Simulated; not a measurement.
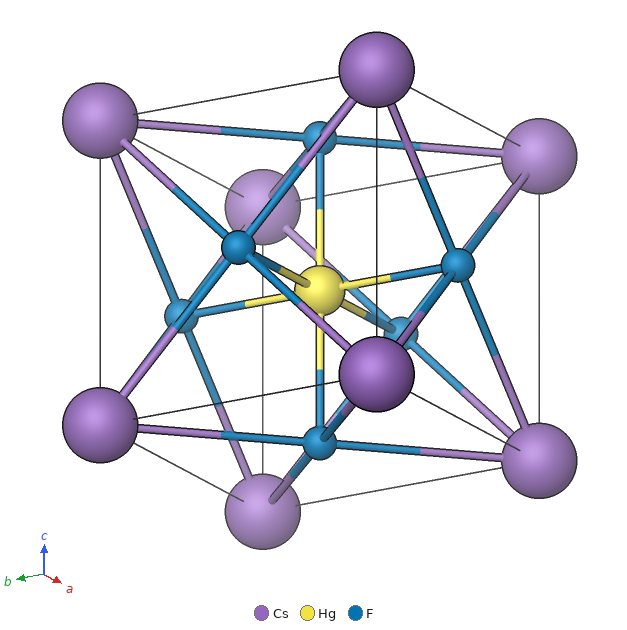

View from a general direction, drawn as a ball-and-stick model. Thin lines show the conventional unit cell, with boundary atoms drawn in all their periodic places. Cell: a = 4.613 Å, b = 4.613 Å, c = 4.613 Å, α = 90.00°, β = 90.00°, γ = 90.00°.

What can be read from this drawing?

It has the composition CsHgF₃. It belongs to space group Pm-3m (No. 221) and has a primitive cubic lattice. The structure is of the kind named cubic perovskite. It has 5 atoms to the cell (1 Cs, 1 Hg, 3 F). Cs bonds to twelve F in a cuboctahedral arrangement at about 3.3 Å. Hg is linked to six F in an octahedral arrangement at about 2.3 Å. F is coordinated by four Cs and two Hg in a distorted octahedral arrangement (about 3.3 Å to Cs, 2.3 Å to Hg). The bonds build a three-dimensional framework.

The structure was taken from a structure as deposited in the Crystallography Open Database, scaled to 102.8 % of the listed volume. The atoms were relaxed in a fixed cell with DFT, PAW plane waves, PBE.

Run time: the run behind this (5 atoms in its input) took 16 s of wall time on 2 threads (processor not recorded). Launch command: `dft run input.yaml --threads 2 --pin off --max-ram 3584MiB --backend cpu --events-out ev --progress --plain --runs-dir out`. The program was a development build.
